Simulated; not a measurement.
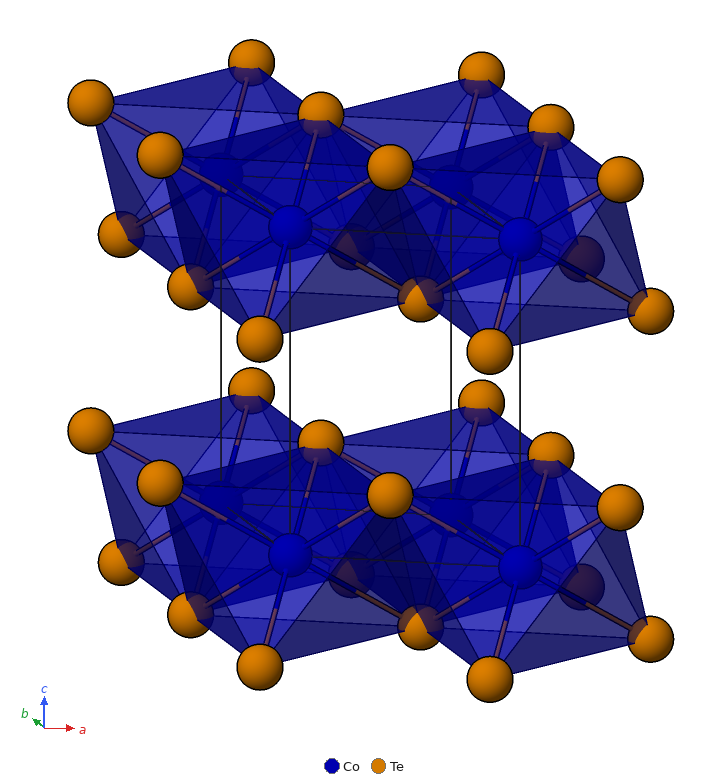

The image is a polyhedral drawing of a crystal, viewed slightly off an axis. Atoms at the boundary of the conventional unit cell (the box) are drawn once for each face, edge or corner they touch. Some atoms of the next cells are drawn as well. Cell: a = 3.74 Å, b = 3.74 Å, c = 5.34 Å, α = 90.00°, β = 90.00°, γ = 120.00°.

Its origin is a structure listed in the Materials Project. Earlier steps of the study may have refined or changed the cell and positions. It went into a calculation with the program.

### Notes on the structure:

It has the composition CoTe₂. It is primitive hexagonal, space group P-3m1 (No. 164). It belongs to the family called cadmium iodide (CdI₂, 1T) type. Cell content 1 Co, 2 Te; Z = 1. The polyhedra are CoTe6 octahedra; they share edges. The coordination shell of Co holds six Te in a distorted octahedral arrangement at about 2.5 Å. Each Te atom is coordinated by three Co in a trigonal pyramidal arrangement at about 2.5 Å.

The numbers come from an electronic-structure code, DFT PBE+D3(BJ), scalar-relativistic, plane waves, PAW, using wavefunction cutoff 420 eV, a 15×15×8 k-point grid, Gaussian smearing of 0.1 eV, no spin polarisation (a spin-restricted run, not always the ground state).

### Does it come out as a metal, or with a gap?

No gap: in this calculation bands cross the Fermi level.

### How are the electrons shared out in a Bader analysis?

Co -0.01 e; Te +0.01 e.

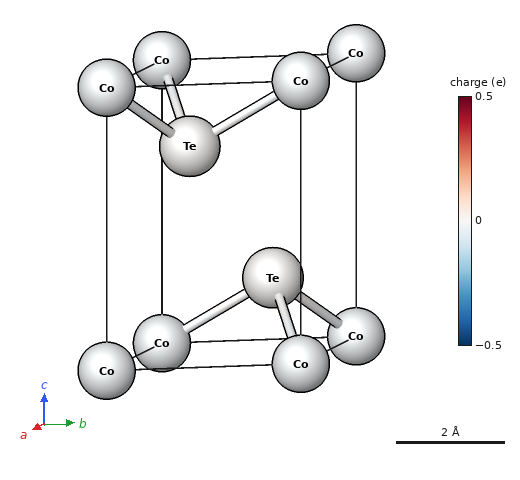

The atoms coloured by those charges. The run's cell of 3 atoms is drawn.

### Are forces and stress small enough to call this relaxed?

Yes. All forces vanish to within 0.01 eV/Å. The pressure is 0.0 GPa, close to zero.

Timing: the PBE+D3(BJ) single point behind this (3 atoms in its input) took 48 s of wall time on one thread of AMD EPYC 9R45 (Zen 5). Launch command: `dft run input.yaml --threads 1 --pin off --max-ram 2560MiB --backend cpu --events-out ev --progress --plain --runs-dir out`. The host was shared, and the program was a development build.
